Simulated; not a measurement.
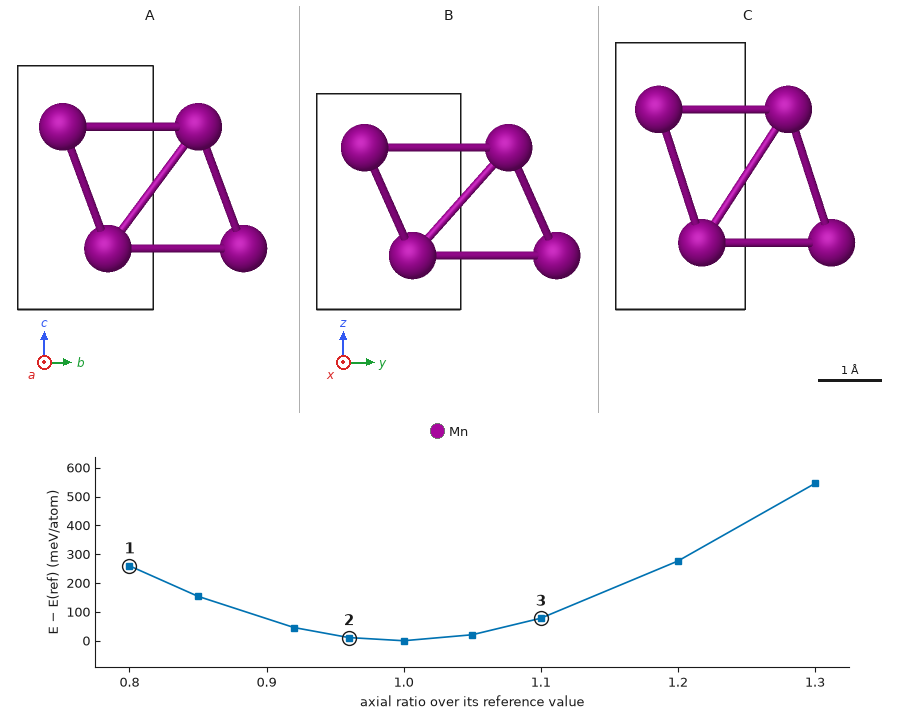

A scan of solid Mn (P6_3/mmc): the ratio of the cell's length along z to its lengths across, counted as 1 for the reference, is changed at fixed volume (a c/a path), with the atoms kept at their fractional coordinates. x, y and z are the Cartesian axes of the input. The frames are shuffled; the numbered points of the plot belong to them. The picture is a ball-and-stick view of the cell of the calculation, repeated 2 × 2 × 1 with one cell outlined, seen along the a axis.

These are results of an electronic-structure code, DFT PBE, scalar-relativistic, plane waves, PAW, not measurements. (plane-wave cutoff 420 eV; k-point mesh 24 × 24 × 14; occupations gaussian; smearing width 0.15 eV; no spin polarisation). Energies (free energies at the smearing named) are counted from the cell as listed in its source, which wasn't relaxed.

**Match the frames to the points.**

Point 1 is frame B (the relative ratio 0.80, 260 meV/atom); 2 is frame A (the relative ratio 0.96, 11 meV/atom); 3 is frame C (the relative ratio 1.10, 78 meV/atom). The lowest computed point lies at the relative ratio 1.00 (0 meV/atom). At the ends of the scan the energy is 260 meV/atom (0.80) and 545 meV/atom (1.30). The unrelaxed reference is under a pressure of −1.2 GPa. The distortion keeps the space group P6_3/mmc. At the relative ratio 1.30 the cell of the drawing goes a 2.484 → 2.276 Å, b 2.484 → 2.276 Å, c 4.026 → 4.796 Å.

Run times: 9 of the runs behind this (PBE single point; inputs of 2 atoms) took 6.1 to 6.9 s of wall time each (median 6.5 s), on one thread (processor not recorded). The program was a development build.
